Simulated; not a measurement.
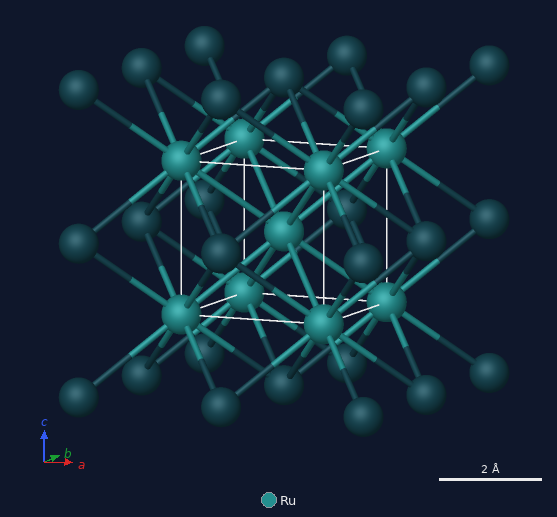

A ball-and-stick picture of a crystal structure, seen slightly off an axis. The parallelepiped is the conventional unit cell. Every bond is drawn to its end, so some atoms lie outside the box, in fainter colours.

Cell parameters: a = 3.053 Å, b = 3.053 Å, c = 3.053 Å, α = 90.00°, β = 90.00°, γ = 90.00°.

Connected in the drawing: Ru–Ru up to 2.96 Å (cut-off distances).

### Give the number of atoms in the outlined cell.

2 (ruthenium), counting shared atoms by their share.

### Which of the Bravais lattices applies?

Body-centred cubic.

### Which atoms are bonded to Ru?

Eight Ru in a cubic arrangement at about 2.6 Å. Not all metal-metal contacts are counted.

Origin of the cell: a structure listed in the Materials Project, with elements exchanged, so it need not be a known form of the compound. The final geometry of a relaxation with DFT PBE, scalar-relativistic, plane waves, PAW is shown.

Time and hardware: the PBE cell relaxation behind this took 6.7 s on one thread of Intel Xeon 6975P-C (Granite Rapids), with a peak memory of 0.36 GiB. The host was shared with other jobs. The program was a development build.
